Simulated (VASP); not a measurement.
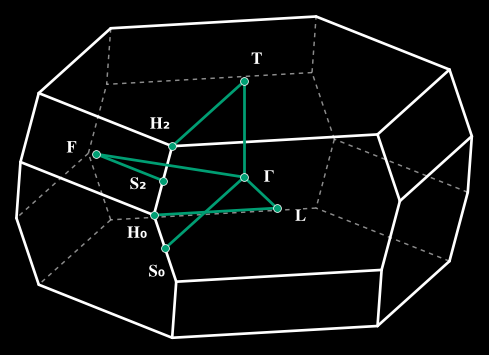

The figure shows the first Brillouin zone with its special points and a band path. Crystal: AgPd, a cell listed in the Materials Project, as set up for an electronic-structure calculation. Symmetry computed with spglib at a tolerance of 0.002 Å; standard conventional cell.

Labels and path follow the convention of Hinuma et al. (2017), as computed by seekpath.

**What lattice type do the shape and the labels point to?**

A rhombohedral lattice (hR; extended symbol hR1). The zone is a truncated octahedron in its combinatorial type: 14 faces (6 with 4 edges, 8 with 6 edges), 36 edges, 24 vertices.

**In which order does the conventional band path visit the special points?**

Γ–T–H₂ | H₀–L–Γ–S₀ | S₂–F–Γ

Timing: the PBE single point behind this (2 atoms in its input) took 2.6 min of wall time on one MPI rank of Intel Xeon Platinum 8488C (Sapphire Rapids). The host was shared with other jobs, which can slow a run.
